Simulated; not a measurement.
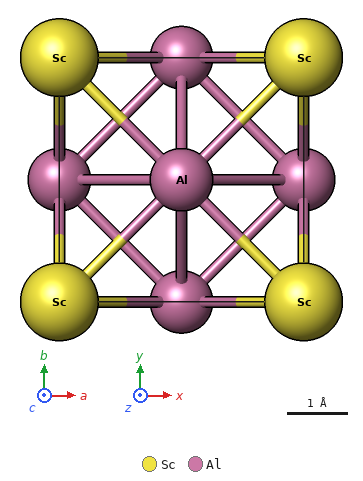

Energy scan for solid ScAl₃ (Pm-3m), in which the cell is strained along x and oppositely along y, with the atoms kept at their fractional coordinates. x, y and z are the Cartesian axes of the input. The picture shows the reference cell. A ball-and-stick model of the cell of the calculation, seen along the c axis.

Method: DFT r2SCAN, scalar-relativistic, plane waves, PAW. Set-up: plane-wave cutoff 500 eV; k-point mesh 12 × 12 × 12; occupations gaussian; smearing width 0.15 eV; no spin polarisation. Energies (free energies at the smearing named) are counted from the relaxed crystal.

Input file:
```yaml
crystal:
  lattice:
    - [4.0855365686, 0.0, 0.0]
    - [0.0, 4.0855365686, 0.0]
    - [0.0, 0.0, 4.0855365686]
  atoms:
    - { symbol: Sc, position: [0.0, 0.0, 0.0] }
    - { symbol: Al, position: [0.5, 0.0, 0.5] }
    - { symbol: Al, position: [0.0, 0.5, 0.5] }
    - { symbol: Al, position: [0.5, 0.5, 0.0] }
basis:
  ecutwfc: 500
kpoints:
  mp_grid: { grid: [12, 12, 12] }
hamiltonian:
  xc: r2scan
scf:
  occupations: { method: gaussian, width: 0.15 }
output:
  forces: true
  stress: true
  eigenvalues: true
  write_density: true
  write_potential: true
  elf: true
  volumetric_format: npy
```

Run as
```bash
dft run input.yaml --threads 1 --pin off --max-ram 2560MiB --backend cpu --events-out ev --progress --plain --runs-dir out
```

### Predict the energy profile (the strain: −0.040, −0.030, −0.020, −0.010, 0.000, 0.010, 0.020, 0.025, 0.030, 0.035, 0.040).

```csv
strain,E − E(ref) (meV/atom)
−0.040,26.6
−0.030,15.0
−0.020,6.7
−0.010,1.7
0.000,0.0
0.010,1.7
0.020,6.7
0.025,10.5
0.030,15.0
0.035,20.4
0.040,26.6
```

Points that are alike by symmetry were computed once.

Of the computed points the lowest is at the strain 0.00, 0.0 meV/atom. At the ends of the scan the energy is 26.6 meV/atom (−0.04) and 26.6 meV/atom (0.04). The curvature at zero strain, (1/V) d²E/dε², is about 310 GPa; it is C₁₁ + C₂₂ − 2C₁₂ with clamped ions. The distortion takes the space group from Pm-3m to Pmmm. At the strain −0.04 the cell of the drawing goes a 4.086 → 3.922 Å, b 4.086 → 4.249 Å.

As a plot (hollow markers are points alike by symmetry):

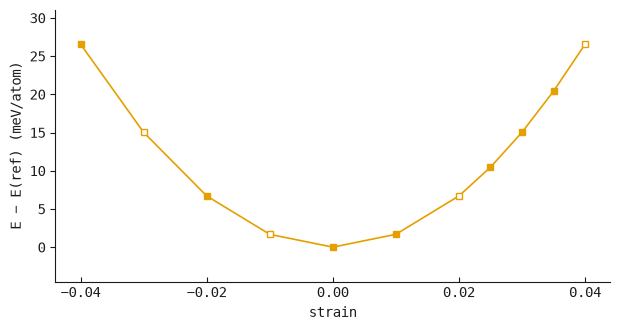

Timing: 7 of the runs behind this (r2SCAN single point; inputs of 4 atoms) took 28 to 90 s of wall time each (median 76 s), on one thread of Intel Xeon at 2.5 GHz (Skylake/Cascade Lake). The hosts were shared, and the program was a development build.
